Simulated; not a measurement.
# Single-point calculation of CH2O

System: CH2O (molecule in a box, 4 atoms in the cell).
Method: DFT PBE+D3(BJ), scalar-relativistic, plane waves, PAW, no spin polarisation.

The structure derives from an entry of the Crystallography Open Database. It belongs to a series of runs on one base structure; here: the molecular layer at its places in the relaxed adsorbed structure. Figures and captions count atoms from 1; the log counts them from 0 in places.

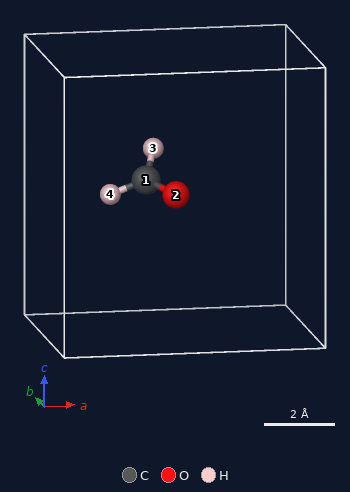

Figure 1. The structure as given in the input (ball-and-stick view of the cell of the calculation, with the vacuum cut short, seen slightly off an axis; atoms are numbered from 1 in the order of the input). An atom can appear more than once, as a periodic image.

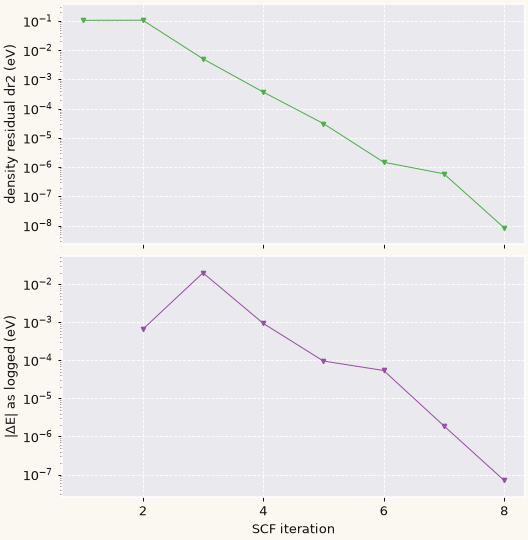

Figure 2. Convergence of the self-consistent field: density residual dr2 and size of the energy change against the SCF iteration. The residual falls almost steadily, with no more than small rises.

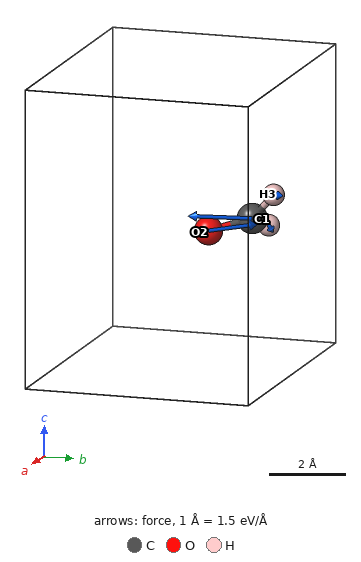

Figure 3. Forces on the atoms as blue arrows (ball-and-stick view of the cell of the calculation, with the vacuum cut short, seen slightly off an axis; atoms are numbered from 1 in the order of the input). The largest act on C1 (2.63 eV/Å); O2 (2.09 eV/Å). The geometry is not a stationary point of this energy.

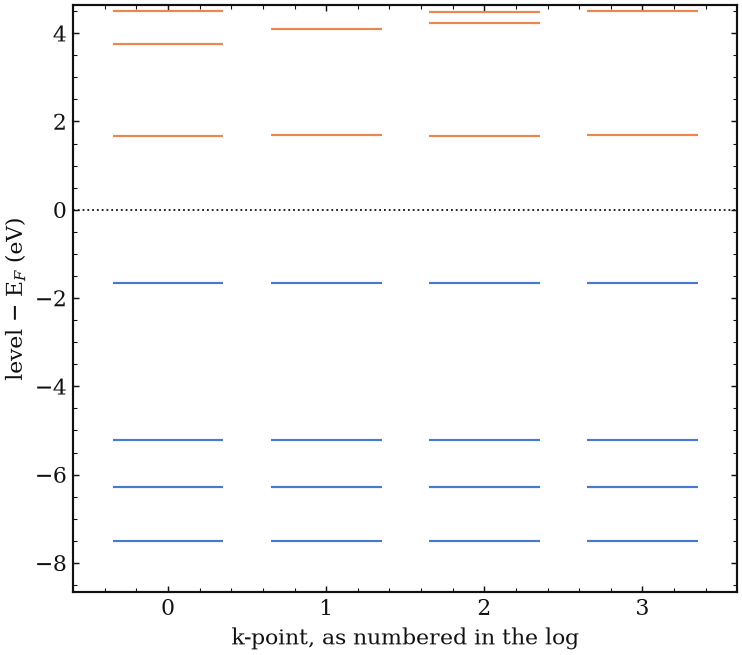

Figure 4. Kohn–Sham levels near the Fermi level (dotted) at the few k-points that the log prints; levels within 0.02 eV of each other stand side by side. Among these points the highest filled and lowest empty levels are 3.33 eV apart, which is the gap on the mesh.

The input and output of the run follow.

The input
```yaml
crystal:
  lattice:
    - [7.5878855749, 0.0, 0.0]
    - [0.0, 6.2354893644, 0.0]
    - [0.0, 0.0, 22.3808677793]
  atoms:
    - { symbol: C, position: [0.4349406228, -0.2033454894, 0.6414982169] }
    - { symbol: O, position: [0.524881638, -0.3644198274, 0.6301431106] }
    - { symbol: H, position: [0.4795156402, -0.0899871667, 0.6760936881] }
    - { symbol: H, position: [0.3010386565, -0.181832975, 0.6233308388] }
basis:
  ecutwfc: 420
kpoints:
  mp_grid: { grid: [2, 3, 1] }
hamiltonian:
  xc: pbe
  dispersion: d3bj
scf:
  occupations: { method: gaussian, width: 0.05 }
output:
  forces: true
  eigenvalues: true
  write_density: true
  volumetric_format: npy
efield:
  axis: 3
  dipole_correction: true
  ramp_width: 0.04
```

Launch command:
```bash
dft run input.yaml --threads 4 --pin off --max-ram 10240MiB --backend cpu --events-out ev --progress --plain --runs-dir out
```

What the program printed
```
Engine: dft, aarch64-unknown-linux-gnu
Pseudopotentials: kind: paw
Pseudopotential: C, paw, valence charge 4, recommended cutoff 420 eV (normal), C.paw
Pseudopotential: O, paw, valence charge 6, recommended cutoff 420 eV (normal), O.paw
Pseudopotential: H, paw, valence charge 1, recommended cutoff 420 eV (normal), H.paw
Functional definition: PBE
  parameter kappa = 0.804
  parameter beta = 0.06672455060314922
  exchange = pbe_x(kappa = kappa, mu = beta*pi^2/3)
  correlation = pbe_c(beta = beta)
Crystal: 4 atoms, lattice volume = 1058.932 Å³
Basis set: ecut = 420 eV, 20791 PW (Γ), exchange–correlation on 108×90×300 points (8 copies of the dense FFT grid, shifted against one another)
Bands: 10, of which v1, the nominal top of the filled ones, is band 6 counted from 1 (5 counted from 0)
Symmetry: 1 space group operations
Space group: P1 (ITA 1), of the structure as read, at distance tolerance 1.0e-4 Å
k-points: 4 of 6 (time reversal used)
Non-local potential: C, projectors of the file, l = 0: 2, l = 1: 2, l = 2: 1
Non-local potential: O, projectors of the file, l = 0: 2, l = 1: 2, l = 2: 1
Non-local potential: H, projectors of the file, l = 0: 2, l = 1: 1
PAW form: soft (Blöchl's): semilocal exchange-correlation on the pseudo side does not see the compensation charge
PAW one-centre angular grid: C, 110 points (default); XC on 64 Gauss nodes
PAW one-centre angular grid: O, 110 points (default); XC on 64 Gauss nodes
PAW one-centre angular grid: H, 110 points (default); XC on 64 Gauss nodes
Initial density: superposition of atomic densities (neutral atoms: chi_scale 0, normalization atom), corrected by the library's trained network
Initial wavefunctions: pseudopotential atomic-orbital guess
Functional: x = pbe(κ = 0.804, μ = 0.2195149727645171), c = pbe(β = 0.06672455060314922)
SCF iter   1: F=—  HF=-848.892339 eV  |F-HF|=—  |Δ(HF+E_count)|=         —  Δρ=3.09e-3  dr2=1.06e-1  ethr=1.77e-3  p=0.066 e·Å  D=1.13e-2 V/Å  ΔV_dip=-0.25 eV  dr2_dipole=3.17e-4  V_vac-E_F(+/−)=4.71/4.96 eV  ⟨swp⟩=7.0  Hψ=328  notcnv=0
efield: sawtooth ramp at fractional position 0.1297 (placed from the atoms, in the widest stretch of the axis that holds none; the zero of the levels goes with the place), width 0.0400; the density the first Hamiltonian is built on has a dipole p = 0.066 e·Å; the dipole correction subtracts the counter field D = 1.13e-2 V/Å, which shifts the + side's vacuum level by -0.25 eV against the − side's; the planar-averaged density in the ramp window peaks in size at 3.3e-7 e/Å³
preconditioner: auto → Resta (q_TF=auto, 1.293 Å⁻¹)  ε∞=1.1  [insulator: Δε(μ)=3.551 eV  Ē_g=10.455 eV  σ=0.050 eV  W_gap=1.00  n_scr=32 (ndim 8)  ℏωp=3.6 eV  f_vac=0.886  D(μ)=0.00/eV (n_scr^D=0)  ε∞_Penn≈1.1  vacuum switching on, ρ_ref=7.9e-3 e/Å³]
SCF iter   2: F=—  HF=-848.891688 eV  |F-HF|=—  |Δ(HF+E_count)|=   6.51e-4  Δρ=3.67e-3  dr2=1.07e-1  ethr=8.80e-4  p=0.096 e·Å  D=1.64e-2 V/Å  ΔV_dip=-0.37 eV  dr2_dipole=2.72e-7  V_vac-E_F(+/−)=4.33/4.70 eV  ⟨swp⟩=3.0  Hψ=115  notcnv=0
SCF iter   3: F=—  HF=-848.871957 eV  |F-HF|=—  |Δ(HF+E_count)|=   1.97e-2  Δρ=9.99e-4  dr2=5.08e-3  ethr=8.80e-4  p=0.093 e·Å  D=1.58e-2 V/Å  ΔV_dip=-0.35 eV  dr2_dipole=2.67e-5  V_vac-E_F(+/−)=4.46/4.81 eV  ⟨swp⟩=2.0  Hψ=56  notcnv=0
SCF iter   4: F=—  HF=-848.872886 eV  |F-HF|=—  |Δ(HF+E_count)|=   9.29e-4  Δρ=2.27e-4  dr2=3.71e-4  ethr=4.23e-5  p=0.105 e·Å  D=1.80e-2 V/Å  ΔV_dip=-0.40 eV  dr2_dipole=9.28e-7  V_vac-E_F(+/−)=4.39/4.79 eV  ⟨swp⟩=2.8  Hψ=114  notcnv=0
SCF iter   5: F=—  HF=-848.872982 eV  |F-HF|=—  |Δ(HF+E_count)|=   9.53e-5  Δρ=7.39e-5  dr2=3.09e-5  ethr=3.09e-6  p=0.107 e·Å  D=1.83e-2 V/Å  ΔV_dip=-0.41 eV  dr2_dipole=3.44e-8  V_vac-E_F(+/−)=4.37/4.78 eV  ⟨swp⟩=2.0  Hψ=76  notcnv=0
SCF iter   6: F=—  HF=-848.873036 eV  |F-HF|=—  |Δ(HF+E_count)|=   5.39e-5  Δρ=1.54e-5  dr2=1.47e-6  ethr=2.58e-7  p=0.108 e·Å  D=1.84e-2 V/Å  ΔV_dip=-0.41 eV  dr2_dipole=3.03e-10  V_vac-E_F(+/−)=4.37/4.79 eV  ⟨swp⟩=2.0  Hψ=68  notcnv=0
SCF iter   7: F=—  HF=-848.873037 eV  |F-HF|=—  |Δ(HF+E_count)|=   1.90e-6  Δρ=9.00e-6  dr2=5.90e-7  ethr=1.23e-8  p=0.108 e·Å  D=1.85e-2 V/Å  ΔV_dip=-0.41 eV  dr2_dipole=1.09e-11  V_vac-E_F(+/−)=4.37/4.78 eV  ⟨swp⟩=2.0  Hψ=64  notcnv=0
SCF iter   8: F=-848.873037 eV  HF=-848.873037 eV  |F-HF|=5.46e-9  |Δ(HF+E_count)|=   7.03e-8  Δρ=1.11e-6  dr2=8.37e-9  ethr=8.33e-10  p=0.108 e·Å  D=1.85e-2 V/Å  ΔV_dip=-0.41 eV  dr2_dipole=7.39e-12  V_vac-E_F(+/−)=4.37/4.78 eV  ⟨swp⟩=10.2  Hψ=267  notcnv=0
SCF 1 converged in 8 iterations: F = -848.873037 eV  dr2 = 8.37e-9
  greatest PAW one-centre occupation: 0.878 electrons in one spin orbital (limit 2), on the O atom at site 1 (counted from 0), in its partial waves of l = 0
SCF converged after 8 iterations
Free energy (F): -848.873037 eV
Harris-Foulkes:  -848.873037 eV  (|F-HF|=5.46e-9)
Internal energy: -848.873037 eV  (E = F + TS)
E sigma→0 (E₀):  -848.873037 eV
Fermi energy:    -4.364523 eV
Dipole field:    D = 0.018455 V/Å  (p = 0.108001 e·Å, saw-weighted, corrected)
Work function:   Φ+ = 4.3712 eV   Φ− = 4.7843 eV
Levels:          The Fermi level and band energies are counted from a zero that moves with the ramp; work functions are not
--- Per-component energies (eV) ---
  E_band       = -159.479027
  E_kinetic    = 287.939408
  E_local      = -2156.970802  (includes V_loc(G=0)·N_el)
  E_nonlocal   = 79.188738
  E_hartree    = 923.258858
  E_xc         = -136.938048
  E_vxc        = -172.778494  (∫ρ·V_xc dr)
  E_paw        = -258.142663  (= ΣΔE_a)
  E_vpaw       = -43.438976  (= ΣTr[D̂ρ^β])
  E_aug_tail   = -0.000339  (compensation charges beyond the density's cutoff)
  E_efield     = 0.000997  (sawtooth field / dipole correction)
  E_vefield    = 0.064062  (∫n·V_field dr)
  E_ewald      = 412.823612
  E_disp       = -0.032797  (pairwise vdW)
  E_smearing   = -0.000000  (= −TS)
  E_closure    = 0.000000  (closes the sum)
  Σ components = -848.873037   (vs F -848.873037, Δ=0.00e0)
--- Forces (eV/Å), atoms counted from 1 ---
  atom   1  C      1.16417064    -2.35180412     0.19064538
  atom   2  O     -1.13553510     1.74342243     0.14821161
  atom   3  H      0.11624121     0.45481323     0.00571900
  atom   4  H     -0.14494821     0.15357299    -0.34448880
  max |Σ_I F_I| component: 8.72e-5 eV/Å
--- Band table (eV) ---
  k-point 0: bands = ["-25.9809", "-15.6171", "-11.8771", "-10.6533", "-9.5823", "-6.0329", "-2.7006", "-0.6150", "0.1370", "0.3176"]
  k-point 1: bands = ["-25.9808", "-15.6191", "-11.8774", "-10.6458", "-9.5853", "-6.0309", "-2.6756", "-0.2767", "0.5518", "0.7038"]
  k-point 2: bands = ["-25.9808", "-15.6171", "-11.8774", "-10.6528", "-9.5823", "-6.0301", "-2.7008", "-0.1358", "0.1189", "0.7297"]
  k-point 3: bands = ["-25.9808", "-15.6191", "-11.8779", "-10.6455", "-9.5855", "-6.0284", "-2.6739", "0.1302", "0.5177", "1.0770"]
```

Results in brief

| quantity | value |
| --- | --- |
| outcome | converged |
| electrons treated | 12 |
| free energy | −848.8730 eV |
| Fermi energy | −4.365 eV |
| gap on the k-point mesh | 3.33 eV |
| largest force (length of the vector) | 2.631 eV/Å |
| hardware | 4 threads of Arm Neoverse V1, 24 GiB of memory available, shared host |
| wall time | 2.5 s (CPU time 8.2 s) |
| peak memory | 0.88 GiB |
